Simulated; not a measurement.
A periodic structure is given below.

```
Zr S
1.0
     5.22852    0.00000    0.00000
     0.00000    5.22852    0.00000
     0.00000    0.00000    5.22852
Zr S
4 4
Direct
  0.00000 0.00000 0.00000
  0.00000 0.50000 0.50000
  0.50000 0.00000 0.50000
  0.50000 0.50000 0.00000
  0.00000 0.50000 0.00000
  0.00000 0.00000 0.50000
  0.50000 0.50000 0.50000
  0.50000 0.00000 0.00000
```

> Before looking at a picture, describe the arrangement of atoms.

The compound is ZrS. The structure has Fm-3m (No. 225) symmetry and a face-centred cubic lattice. The arrangement is known as rock salt (NaCl type). In the cell are 4 Zr, 4 S, which makes 4 formula units. About every Zr there are six S in an octahedral arrangement at 2.61 Å. Each S atom is coordinated by six Zr in an octahedral arrangement at 2.61 Å. Some metal-metal contacts may not be counted. The bonds build a three-dimensional framework.

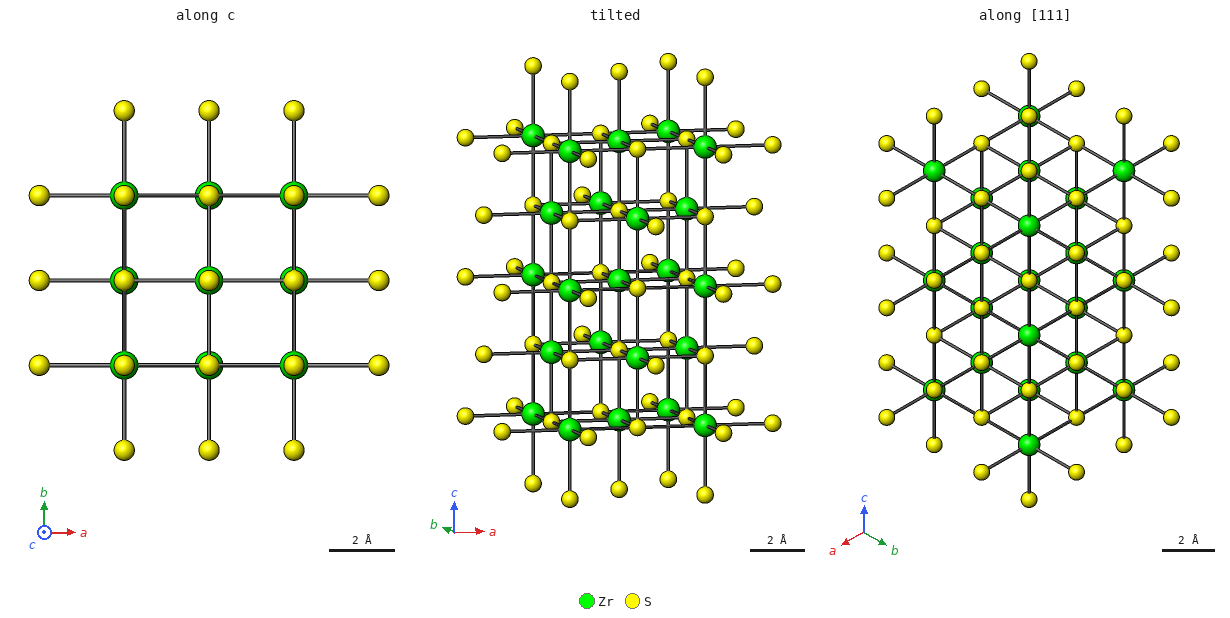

Ball-and-stick representation of a periodic structure, projected along the c axis, slightly off an axis and along [111]. Shown are 1×1×2 repeats of the conventional unit cell, one of them outlined in solid lines. Some neighbours outside the box are added.

The structure comes from a structure based on an entry of the Crystallography Open Database. Earlier steps of the study, as a rule a relaxation of our own, may have changed the cell and positions, so they can lie some per cent off the listed ones. An electronic-structure calculation with the program was run on it.

Time and hardware: a run of the PBE single point behind this (2 atoms in its input) took 17 s on one thread of Arm Neoverse V1, with a peak memory of 0.49 GiB. Command: `dft run input.yaml --threads 1 --pin off --max-ram 2560MiB --backend cpu --events-out ev --progress --plain --runs-dir out`. The host was shared, so the time is rough. The program was a development build.
